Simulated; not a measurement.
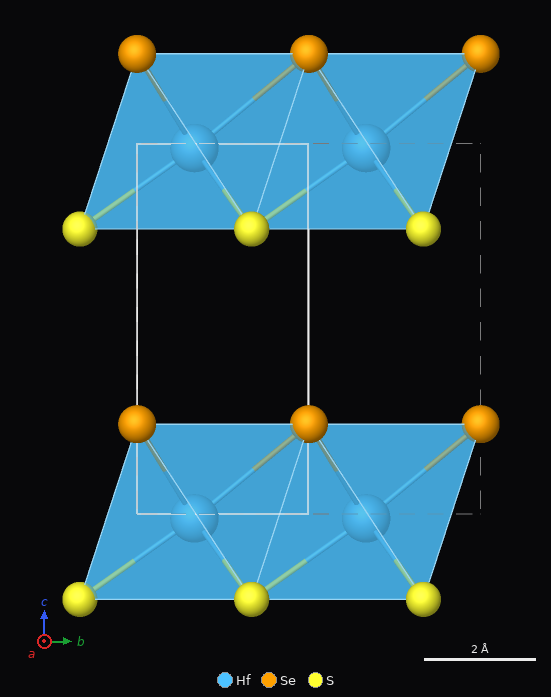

This polyhedral model is shown along the a axis. A 3×2×1 array of cells is drawn; the conventional unit cell has the solid edges. Some neighbours outside the box are added.

Size of the cell: a = 3.586 Å, b = 3.586 Å, c = 6.695 Å, α = 90.00°, β = 90.00°, γ = 120.00°.

Treated as bonds: Hf–S up to 3.20 Å, Hf–Se up to 3.38 Å (cut-off distances).

The composition is HfSeS.

### Describe the environment of the S atoms.

Three Hf in a trigonal pyramidal arrangement at about 2.5 Å.

### What are the neighbours of Hf?

Three Se and three S in an octahedral arrangement (about 2.7 Å to Se, 2.5 Å to S). Some metal-metal contacts may not be counted.

### Describe the connectivity.

The contacts within bonding distance build HfSeS layers parallel to (001).

Origin of the cell: a structure listed in the Materials Project. The cell was then strained or its atoms displaced on purpose. It was run through an electronic-structure code as a DFT input.

At this level of theory the cell isn't at rest (forces up to 0.6 eV/Å), so its distances can differ from those at equilibrium, the more so the softer the solid.

Time and hardware: the r2SCAN single point behind this (3 atoms in its input) took 27 s of wall time on one thread (processor not recorded). Command: `dft run input.yaml --threads 1 --pin off --max-ram 1228MiB --backend cpu --events-out ev --progress --plain --runs-dir out`. The program was a development build.
